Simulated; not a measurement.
A Fermi-surface calculation for KCrF3 in space group Pm-3m.

The calculation's input:

```yaml
crystal:
  lattice:
    - [4.219636, 0.0, 0.0]
    - [0.0, 4.219636, 0.0]
    - [0.0, 0.0, 4.219636]
  atoms:
    - { symbol: K, position: [0.5, 0.5, 0.5] }
    - { symbol: Cr, position: [0.0, 0.0, 0.0], spin: -3.0 }
    - { symbol: F, position: [0.5, 0.0, 0.0] }
    - { symbol: F, position: [0.0, 0.0, 0.5] }
    - { symbol: F, position: [0.0, 0.5, 0.0] }
basis:
  ecutwfc: 420
kpoints:
  mp_grid: { grid: [10, 10, 10] }
hamiltonian:
  xc: pbesol
  pseudopotentials: { kind: paw }
scf:
  occupations: { method: gaussian, width: 0.05 }
output:
  forces: true
  eigenvalues: true
  eigenstates:
    nscf_kmesh: { grid: [26, 26, 26] }
    top_band: c6
    de_dk: true
    localisation: true
  stress: true
  populations: true
checkpoint:
  write: ck
  compress: false
  write_wavefunctions: false
  write_every: 100000
magnetization:
  spin_polarized: true
```

Command:

```sh
dft run input.yaml --threads 2 --pin off --max-ram 5120MiB --backend cpu --events-out ev --progress --plain --runs-dir out
```

All numbers here come from an electronic-structure code, DFT PBEsol, scalar-relativistic, plane waves, PAW; levels and slopes on a dense k mesh at the converged density. Collinear spin polarisation. k mesh for the levels: 26×26×26. Cell and positions as given, without relaxation (residual pressure −5 GPa). The cell comes from a database of computed structures, not from a measurement.

Two bands cross the Fermi level; this is a three-dimensional metal. The density of states at the Fermi level is 1.2 states/eV per primitive cell. The intraband plasma frequency is 2.2 eV in all directions.

Spin-down band 24: one hole pocket centred at R (21 % of the zone); mean Fermi speed 4.5 × 10⁵ m/s.
Spin-down band 25: an open electron network that joins neighbouring zones in all directions (21 % of the zone); mean Fermi speed 2.6 × 10⁵ m/s; weight Cr (82 %) and F (18 %).
A pocket cut by a face of the zone is counted once with the part on the opposite face.
Weights are shares of the states' density in the atoms' Voronoi cells.
The shape of the surface of spin-down band 25 changes its kind within 0.04 eV of this level, so small parts may appear, vanish, join or separate.

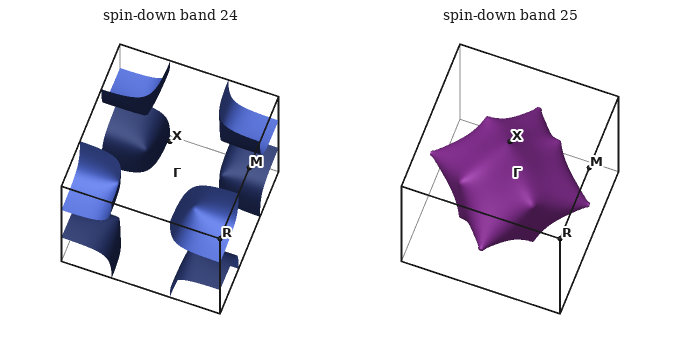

Each panel holds one band. The brighter face of a sheet looks towards empty states.

No Hubbard term was used, so a compound that is really a magnetic or Mott insulator can come out metallic. The run ends with a net moment of 4.0 μB a cell, the order reached from its starting moments, not necessarily the lowest. Necks and pockets thinner than about two mesh steps aren't resolved, so separate pockets may in truth be joined.

Cost: 100 s on 2 threads of Arm Neoverse N1, on a shared host, peak memory 1.1 GiB.
